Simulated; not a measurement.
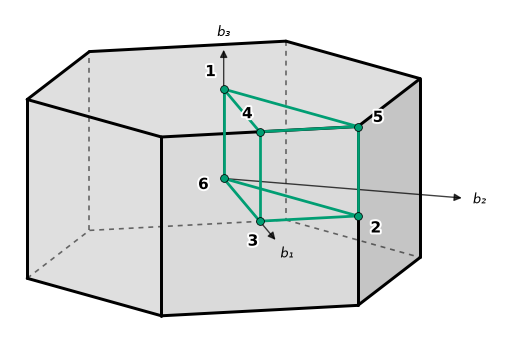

The first Brillouin zone of a primitive hexagonal lattice (hP; extended symbol hP2) is drawn with its special points numbered. Crystal: Na, the input geometry of an electronic-structure calculation (not necessarily at equilibrium); the starting structure was generated, so it need not be a known form of this composition. The drawing is computed from the coordinates (standard cell, symmetry found to 0.002 Å).

a = 3.743 Å, b = 3.743 Å, c = 6.104 Å, α = 90.00°, β = 90.00°, γ = 120.00°.

Labels and path follow the convention of Hinuma et al. (2017), as computed by seekpath; the arrows show the directions of the reciprocal primitive vectors b₁, b₂, b₃, in which coordinates are given.

### Which special point is each number?

| no. | label | coordinates |
| --- | --- | --- |
| 1 | A | (0, 0, 1/2) |
| 2 | K | (1/3, 1/3, 0) |
| 3 | M | (1/2, 0, 0) |
| 4 | L | (1/2, 0, 1/2) |
| 5 | H | (1/3, 1/3, 1/2) |
| 6 | Γ | (0, 0, 0) |

Timing: the PBE single point behind this (2 atoms in its input) took 20 s of wall time on 2 threads (processor not recorded). The program was a development build.
